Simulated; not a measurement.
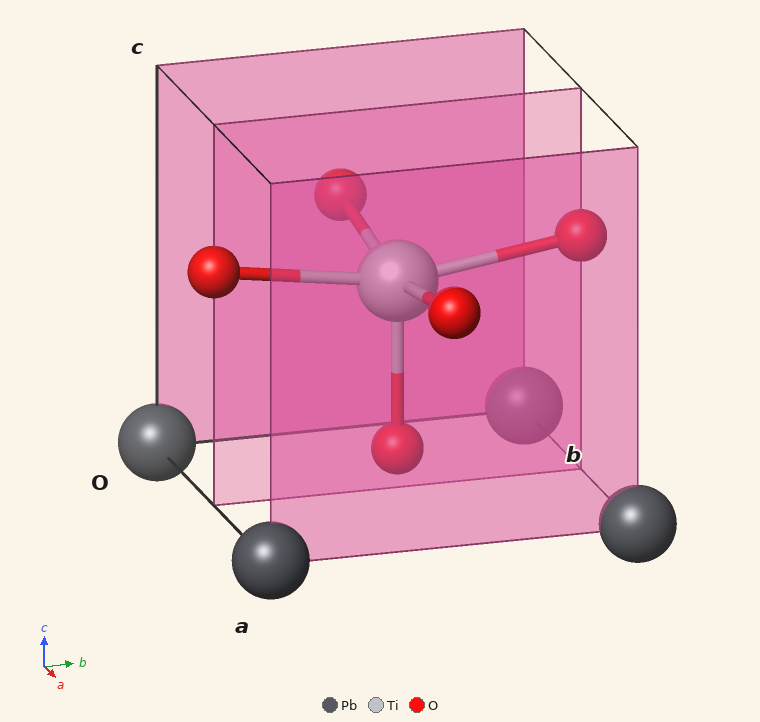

For TiPbO3, the geometry relaxed (final pressure about 5 GPa) with DFT, PAW plane waves, r2scan: every member of one family of equally spaced planes, hx + ky + lz = a whole number, that cuts the unit cell is shaded (one member passes through the origin O). All values are computed from the atomic coordinates in the standard setting (tolerance 0.002 Å).

a = 3.875 Å, b = 3.875 Å, c = 4.058 Å, α = 90.00°, β = 90.00°, γ = 90.00°.

### What are the Miller indices?

(2 0 0); the opposite sign names the same planes. The member next to the origin meets the axes a at 1/2, b never, c never.

### What is the spacing?

d = 1.938 Å.

### Which atoms of the cell lie in these planes (within 0.03 Å)?

The Pb atom, the Ti atom, all 3 O.

### The space group is P4mm (No. 99). How many reflections hkl are equivalent to this one (itself included), and does it occur?

4 reflections are equivalent in the Laue class 4/mmm. The space group allows the reflection.

The run behind this (5 atoms in its input) needed 1.8 min of wall time on 2 threads of Arm Neoverse V2. Launch command: `dft run input.yaml --threads 2 --pin off --max-ram 3584MiB --backend cpu --events-out ev --progress --plain --runs-dir out`. The host was shared, and the program was a development build.
